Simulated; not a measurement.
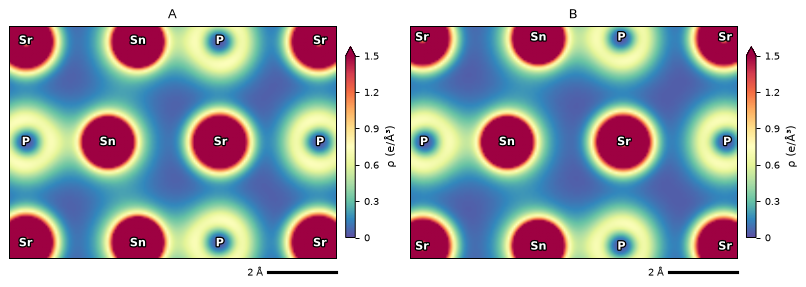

SrSnP. The valence charge density (pseudo) of two cells that differ in size, on the (110) plane of each (indices in the axes of the calculation cell), at one length scale and on one colour scale; one has 26.1 and the other 28.7 Å³ an atom.

Space group P4/nmm; a structure from a database of computed crystals, not necessarily the ambient phase.

Method: DFT r2SCAN, scalar-relativistic, plane waves, PAW.

The larger cell:

```
CELL_PARAMETERS angstrom
4.38119 0.00000 0.00000
0.00000 4.38119 0.00000
0.00000 0.00000 8.98224
ATOMIC_POSITIONS crystal
Sr 0.00000 0.50000 0.66688
Sr 0.50000 0.00000 0.33312
Sn 0.50000 0.00000 0.94798
Sn 0.00000 0.50000 0.05202
P 0.00000 0.50000 0.32564
P 0.50000 0.00000 0.67436
```

The smaller cell: a = 4.239 Å, b = 4.239 Å, c = 8.718 Å, α = 90.00°, β = 90.00°, γ = 90.00°.

**Which panel shows the smaller cell, and what does the compression change?**

Panel A is the smaller cell, by 9 % in volume. From the larger cell to the smaller, Sr–P goes from 3.07 to 2.96 Å, and the density at its midpoint from 0.14 to 0.17 e/Å³; Sn–P goes from 2.46 to 2.43 Å; the pressure goes from 0.0 to 5 GPa.

Wall times with 6 atoms in the input: r2SCAN relaxation, 65 s; r2SCAN fixed-volume relaxation, 92 s. They ran on 2 threads of Arm Neoverse V2. Launch command: `dft run input.yaml --threads 2 --pin off --max-ram 5120MiB --backend cpu --events-out ev --progress --plain --runs-dir out`. This isn't a like-for-like benchmark. The hosts were shared, and the program was a development build.
